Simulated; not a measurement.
## Run report: Mn3SnN, band-structure calculation

Mn3SnN (5 atoms in the cell), computed with DFT PBE without spin polarisation, scalar-relativistic, plane waves, PAW, no spin polarisation.

The structure derives from an entry of the Crystallography Open Database. Figures and captions count atoms from 1; the log counts them from 0 in places.

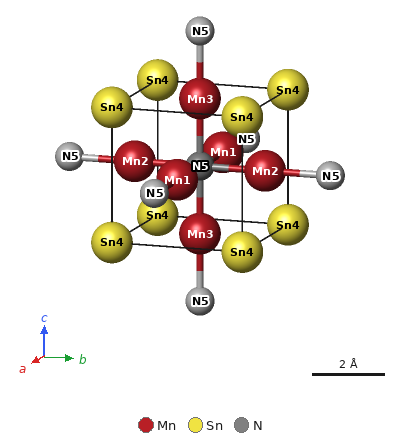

**Figure 1.** The input geometry (ball-and-stick view of the cell of the calculation, seen slightly off an axis; neighbours outside the cell are drawn fainter; atoms are numbered from 1 in the order of the input).

Key numbers

- outcome: converged
- space group (tolerance 0.01 Å): Pm-3m (221)
- electrons treated: 64
- free energy: −18105.0657 eV
- Fermi energy: 18.592 eV
- gap on the k-point mesh: none (metallic)
- pressure: 0.00 GPa
- largest force (length of the vector): under 0.001 eV/Å
- hardware: 1 thread of AMD EPYC (Zen 5), 32 GiB of memory available, shared host
- wall time: 37 s
- peak memory: 0.56 GiB

The run has no spin polarisation, so a magnetic state may lie lower.

Input
```yaml
crystal:
  lattice:
    - [3.8538279215, 0.0, 0.0]
    - [0.0, 3.8538279215, 0.0]
    - [0.0, 0.0, 3.8538279215]
  atoms:
    - { symbol: Mn, position: [0.0, 0.5, 0.5] }
    - { symbol: Mn, position: [0.5, 0.0, 0.5] }
    - { symbol: Mn, position: [0.5, 0.5, 0.0] }
    - { symbol: Sn, position: [0.0, 0.0, 0.0] }
    - { symbol: "N", position: [0.5, 0.5, 0.5] }
basis:
  ecutwfc: 420
  ecutrho_ratio: 4
kpoints:
  mp_grid: { grid: [10, 10, 10] }
  band_path:
    path:
      - [[0.0, 0.0, 0.0], [0.0, 0.5, 0.0], [0.5, 0.5, 0.0], [0.0, 0.0, 0.0], [0.5, 0.5, 0.5], [0.0, 0.5, 0.0]]
      - [[0.5, 0.5, 0.5], [0.5, 0.5, 0.0]]
    npoints: 14
hamiltonian:
  xc: pbe
scf:
  occupations: { method: gaussian, width: 0.05 }
  n_extra_bands: 23
output:
  forces: true
  stress: true
  eigenvalues: true
  populations: true
  dos: { projected: true, de: 0.02, nscf_kmesh: { grid: [15, 15, 15] } }
  bader: true
```

Run as:
```bash
dft run input.yaml --threads 1 --pin off --max-ram 2560MiB --backend cpu --events-out ev --progress --plain --runs-dir out
```

Log
```
scf.n_extra_bands = 23 over 32 filled bands (N_el = 64.0): the run solves 55 bands
Engine: dft, x86_64-unknown-linux-gnu
Pseudopotentials: kind: paw
Pseudopotential: Mn, paw, valence charge 15, recommended cutoff 420 eV (normal), Mn.paw
Pseudopotential: Sn, paw, valence charge 14, recommended cutoff 420 eV (normal), Sn.paw
Pseudopotential: N, paw, valence charge 5, recommended cutoff 420 eV (normal), N.paw
Functional definition: PBE
  parameter kappa = 0.804
  parameter beta = 0.06672455060314922
  exchange = pbe_x(kappa = kappa, mu = beta*pi^2/3)
  correlation = pbe_c(beta = beta)
Crystal: 5 atoms, lattice volume = 57.237 Å³
Basis set: ecut = 420 eV, 1141 PW (Γ), exchange–correlation on 54×54×54 points (8 copies of the dense FFT grid, shifted against one another)
Bands: 55, of which v1, the nominal top of the filled ones, is band 32 counted from 1 (31 counted from 0)
Symmetry: 48 space group operations
Space group: Pm-3m (ITA 221), of the structure as read, at distance tolerance 3.9e-5 Å
k-points: 56 of 1000
Non-local potential: Mn, projectors of the file, l = 0: 3, l = 1: 2, l = 2: 3, l = 3: 1
Non-local potential: Sn, projectors of the file, l = 0: 2, l = 1: 2, l = 2: 2, l = 3: 2
Non-local potential: N, projectors of the file, l = 0: 2, l = 1: 2, l = 2: 1
PAW form: soft (Blöchl's): semilocal exchange-correlation on the pseudo side does not see the compensation charge
PAW one-centre angular grid: Mn, 590 points (default); XC on 64 Gauss nodes
PAW one-centre angular grid: Sn, 590 points (default); XC on 64 Gauss nodes
PAW one-centre angular grid: N, 110 points (default); XC on 64 Gauss nodes
Initial density: superposition of atomic densities (neutral atoms: chi_scale 0, normalization atom), corrected by the library's trained network
Initial wavefunctions: pseudopotential atomic-orbital guess
Functional: x = pbe(κ = 0.804, μ = 0.2195149727645171), c = pbe(β = 0.06672455060314922)
SCF iter   1: F=—  HF=-18105.067083 eV  |F-HF|=—  |Δ(HF+E_count)|=         —  Δρ=6.65e-3  dr2=8.02e-3  ethr=1.77e-3  ⟨swp⟩=5.4  Hψ=11731  notcnv=0  defer=389
preconditioner: auto → Kerker (q_TF=auto, 2.780 Å⁻¹)  [metal: Δε(μ)=0.020 eV  Ē_g=17.966 eV  σ=0.050 eV  W_gap=0.22  n_scr=18 (ndim 8)  ℏωp=31.0 eV  f_vac=0.000  D(μ)=10.53/eV (n_scr^D=178)]
SCF iter   2: F=—  HF=-18105.065434 eV  |F-HF|=—  |Δ(HF+E_count)|=   1.65e-3  Δρ=2.82e-3  dr2=1.79e-3  ethr=1.25e-5  ⟨swp⟩=2.0  Hψ=4937  notcnv=0  defer=559
SCF iter   3: F=—  HF=-18105.065523 eV  |F-HF|=—  |Δ(HF+E_count)|=   8.85e-5  Δρ=7.09e-4  dr2=2.60e-4  ethr=2.79e-6  ⟨swp⟩=1.1  Hψ=2265  notcnv=0  defer=559
SCF iter   4: F=—  HF=-18105.065505 eV  |F-HF|=—  |Δ(HF+E_count)|=   1.78e-5  Δρ=1.64e-4  dr2=2.87e-5  ethr=4.06e-7  ⟨swp⟩=2.0  Hψ=2829  notcnv=0  defer=559
SCF iter   5: F=—  HF=-18105.065663 eV  |F-HF|=—  |Δ(HF+E_count)|=   1.58e-4  Δρ=3.81e-5  dr2=1.44e-6  ethr=4.48e-8  ⟨swp⟩=2.0  Hψ=3011  notcnv=0  defer=559
SCF iter   6: F=-18105.065663 eV  HF=-18105.065663 eV  |F-HF|=3.04e-8  |Δ(HF+E_count)|=   3.06e-7  Δρ=1.14e-5  dr2=5.30e-8  ethr=1.56e-10  ⟨swp⟩=10.6  Hψ=18150  notcnv=0
SCF 1 converged in 6 iterations: F = -18105.065663 eV  dr2 = 5.30e-8
  greatest PAW one-centre occupation: 1.000 electrons in one spin orbital (limit 2), on the Mn atom at site 2 (counted from 0), in its partial waves of l = 0
NSCF: frozen V_eff on 86 k-points
NSCF: frozen V_eff on 120 k-points
SCF converged after 6 iterations
Free energy (F): -18105.065663 eV
Harris-Foulkes:  -18105.065663 eV  (|F-HF|=3.04e-8)
Internal energy: -18105.052182 eV  (E = F + TS)
E sigma→0 (E₀):  -18105.058922 eV
Entropy (-TS):   -0.013481 eV (-2.696 meV/atom)
Fermi energy:    18.592397 eV
--- Per-component energies (eV) ---
  E_band       = -491.627877
  E_kinetic    = 1253.739827
  E_local      = -5929.381428  (includes V_loc(G=0)·N_el)
  E_nonlocal   = 735.494908
  E_hartree    = 2671.982374
  E_xc         = -788.547603
  E_vxc        = -616.414681  (∫ρ·V_xc dr)
  E_paw        = -8168.086418  (= ΣΔE_a)
  E_vpaw       = -1279.034205  (= ΣTr[D̂ρ^β])
  E_aug_tail   = 0.000071  (compensation charges beyond the density's cutoff)
  E_ewald      = -7880.253912
  E_smearing   = -0.013481  (= −TS)
  E_closure    = -0.000000  (closes the sum)
  Σ components = -18105.065663   (vs F -18105.065663, Δ=0.00e0)
--- Forces (eV/Å), atoms counted from 1 ---
  atom   1  Mn     0.00000000     0.00000000     0.00000000
  atom   2  Mn     0.00000000    -0.00000000    -0.00000000
  atom   3  Mn     0.00000000    -0.00000000    -0.00000000
  atom   4  Sn     0.00000000     0.00000000     0.00000000
  atom   5  N      0.00000000     0.00000000     0.00000000
  max |Σ_I F_I| component: 1.02e-28 eV/Å
--- Stress (GPa, compression-positive) ---
       -0.002564      -0.000000       0.000000
        0.000000      -0.002564       0.000000
        0.000000       0.000000      -0.002564
  P = ⅓ Tr σ = -0.0026 GPa (-0.026 kbar)
--- Band table (eV; the first three rows and the last of 56) ---
  k-point 0: bands = ["-60.5896", "-60.5365", "-60.5365", "-29.6568", "-29.6568", "-29.6568", "-29.2162", "-29.2162", "-29.2162", "-29.2111", "-29.2111", "-29.2111", "-2.8849", "-2.8849", "-2.8637", "-2.8637", "-2.8637", "1.0695", "8.2732", "13.3970", "13.3970", "13.3970", "15.6488", "15.6488", "15.6488", "15.7239", "15.7239", "18.2635", "18.2635", "18.2635", "18.4406", "18.4406", "19.6112", "19.6112", "19.6112", "19.6170", "19.6452", "19.6452", "19.6452", "21.2573", "25.2538", "25.2538", "26.6989", "29.3050", "29.3050", "29.3050", "32.2476", "32.2476", "32.2476", "33.2841", "33.2841", "33.2841", "34.5921", "36.4128", "36.4128"]
  k-point 1: bands = ["-60.5885", "-60.5376", "-60.5365", "-29.6554", "-29.6554", "-29.6546", "-29.2193", "-29.2168", "-29.2168", "-29.2119", "-29.2119", "-29.2114", "-2.8837", "-2.8794", "-2.8634", "-2.8633", "-2.8633", "1.1200", "8.3339", "13.1338", "13.3528", "13.3528", "15.6154", "15.6467", "15.6467", "15.6696", "15.8007", "18.1399", "18.1399", "18.1692", "18.2295", "18.4387", "19.5381", "19.5381", "19.5566", "19.6114", "19.7858", "20.0137", "20.0137", "21.3862", "25.2533", "25.5335", "27.0587", "28.9481", "29.0444", "29.0444", "31.8569", "31.8569", "32.0252", "33.2814", "34.0250", "34.0250", "34.5282", "36.5798", "37.0224"]
  k-point 2: bands = ["-60.5852", "-60.5409", "-60.5364", "-29.6517", "-29.6517", "-29.6487", "-29.2277", "-29.2194", "-29.2194", "-29.2131", "-29.2131", "-29.2122", "-2.8807", "-2.8652", "-2.8626", "-2.8624", "-2.8624", "1.2570", "8.4929", "12.5743", "13.2447", "13.2447", "15.1346", "15.6148", "15.6148", "15.7266", "16.0211", "17.7533", "18.0019", "18.0019", "18.1383", "18.4299", "19.3809", "19.4641", "19.4641", "19.6118", "20.1543", "20.7269", "20.7269", "21.5383", "25.2540", "26.1034", "28.1781", "28.2294", "28.3275", "28.3275", "31.5120", "31.5770", "31.5770", "33.2738", "34.3737", "35.2735", "35.2735", "36.9817", "38.5498"]
  k-point 55: bands = ["-60.5540", "-60.5540", "-60.5540", "-29.8573", "-29.5167", "-29.5167", "-29.3232", "-29.3232", "-29.3232", "-29.1388", "-29.1388", "-29.1388", "-2.8902", "-2.8902", "-2.8902", "-2.8010", "-2.8010", "2.8224", "10.5897", "10.5897", "10.5897", "10.6592", "15.1917", "15.1917", "15.1917", "16.9615", "16.9615", "16.9615", "17.3109", "17.3109", "17.3109", "18.6507", "18.6507", "19.4870", "19.4870", "19.4870", "20.5701", "21.2077", "21.2077", "21.2077", "27.0962", "27.0962", "27.0962", "27.3475", "33.2867", "33.2867", "33.2867", "33.8184", "33.8184", "33.8184", "36.6358", "36.6358", "36.6358", "36.7025", "36.7025"]
--- Löwdin populations: 5 sites ---
  site symbol       q [e]
     0     Mn     14.5834
     1     Mn     14.5834
     2     Mn     14.5834
     3     Sn     14.2169
     4      N      5.6298
  spilling = 0.006298 (of n_electrons = 64.000000)
--- Bader charges: 5 sites ---
  site symbol  charge [e]  shift [e]
     0     Mn      0.4499     0.0032
     1     Mn      0.4499     0.0032
     2     Mn      0.4499     0.0032
     3     Sn      0.1133     0.0001
     4      N     -1.4630     0.0096
  estimated error of the sums over rays = 5.4e-4 e
```

File bader_charges.tsv
```
# site	symbol	x_ang	y_ang	z_ang	partial_charge_e	electrons	volume_ang3	relative_density_drop	shared_charge_e	partial_wave_shift_e
# quadrature_error_electrons = 5.4e-4
0	Mn	0.0000	1.9269	1.9269	0.44992	24.55008	10.66	-	0.44992	0.00317
1	Mn	1.9269	0.0000	1.9269	0.44992	24.55008	10.66	-	0.44992	0.00317
2	Mn	1.9269	1.9269	0.0000	0.44992	24.55008	10.66	-	0.44992	0.00317
3	Sn	0.0000	0.0000	0.0000	0.11327	49.88673	17.01	-	0.11327	0.00012
4	N	1.9269	1.9269	1.9269	-1.46303	8.46303	8.25	-	-1.46303	0.00962
```

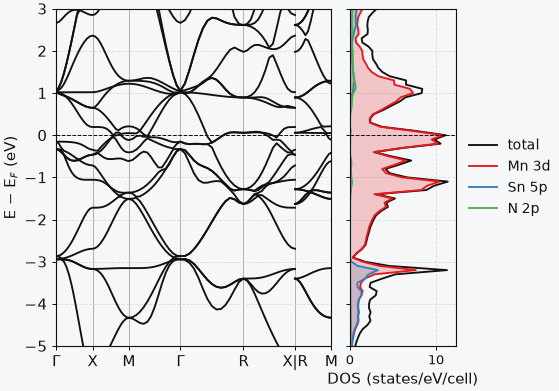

**Figure 2.** Band structure along Γ–X–M–Γ–R–X|R–M and density of states (projected on Löwdin-orthogonalised atomic shells), with energies from the Fermi level. Bands cross the Fermi level: a metal at this level of theory.

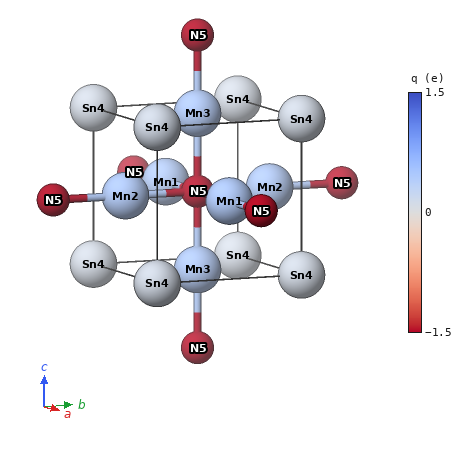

**Figure 3.** Bader charges, as the colour of each atom (ball-and-stick view of the cell of the calculation, seen slightly off an axis; bonded neighbours outside the cell are drawn too; atoms are numbered from 1 in the order of the input). By element: Mn +0.45, Sn +0.11 and N −1.46 e.
